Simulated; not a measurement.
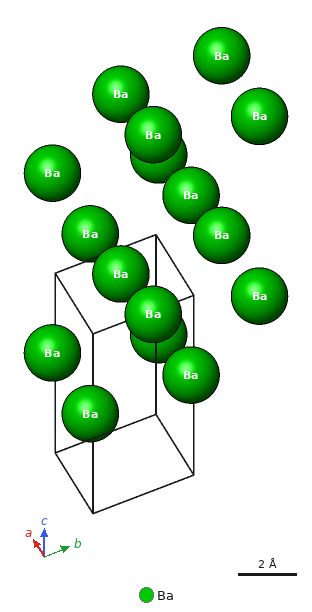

The starting point is a symmetric starting cell of Ba. Style: spheres-only. Shown: the cell of the calculation, repeated 2 × 2 × 2 with one cell outlined, from a free direction.

All numbers below come from an electronic-structure code, DFT PBEsol, scalar-relativistic, plane waves, PAW. (plane-wave cutoff 420 eV; k-point mesh 10 × 10 × 6; occupations gaussian; smearing width 0.1 eV; no spin polarisation)

The variant: The cell is strained by +0.5 % along c, +0.1 % along [1 1 0], −8.7 % along [1 −1 0] (volume −8.2 %) and atoms are displaced by 0.09 Å relative to the cell: Ba1 0.09 Å along [−1 1 0]. No relaxation follows. The starting cell wasn't computed here and needn't be at equilibrium, so the pressure needn't be due to the change alone.

Input file:
```yaml
crystal:
  lattice:
    - [3.5946830667, -2.2973043359, 0.0]
    - [3.5946830667, 2.2973043359, 0.0]
    - [0.0, 0.0, 7.2237664919]
  atoms:
    - { symbol: Ba, position: [0.7269082956, 0.2730917044, 0.25] }
    - { symbol: Ba, position: [0.2730917044, 0.7269082956, 0.75] }
basis:
  ecutwfc: 420
kpoints:
  mp_grid: { grid: [10, 10, 6] }
hamiltonian:
  xc: pbesol
scf:
  occupations: { method: gaussian, width: 0.1 }
output:
  forces: true
  stress: true
  eigenvalues: true
```

Launched with:
```bash
dft run input.yaml --threads 1 --pin off --max-ram 1331MiB --backend cpu --events-out ev --progress --plain --runs-dir out
```

> Predict the response.

The pressure is −0.2 GPa (not all of it need come from the change, since the unchanged cell can be under pressure at this level too). The principal stresses (compression positive) are 0.2 GPa along [1 −1 0] and −0.4 GPa across it. The largest forces, 0.13 eV/Å, act on Ba1 and Ba2; on Ba1 it points along [1 −1 0]. The forces point straight back along the displacements (cosine −1.00). Among the bonded contacts that change: Ba–Ba 5.034 → 4.595 Å, Ba–Ba 4.370 → 4.171 Å, Ba–Ba 4.386 → 4.266 Å, Ba–Ba 4.407 → 4.398 Å. The space group stays Cmcm (No. 63).

The changed structure in the same view:

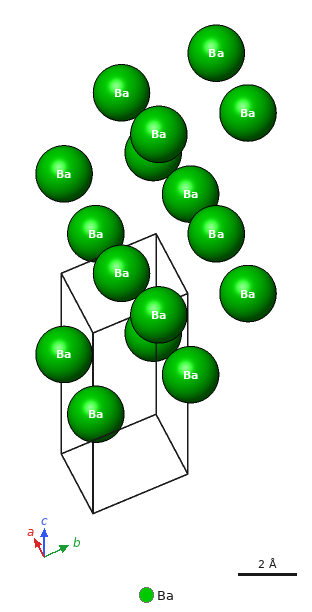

The PBEsol single point behind this (2 atoms in its input) took 14 s of wall time on one thread (processor not recorded). The program was a development build.
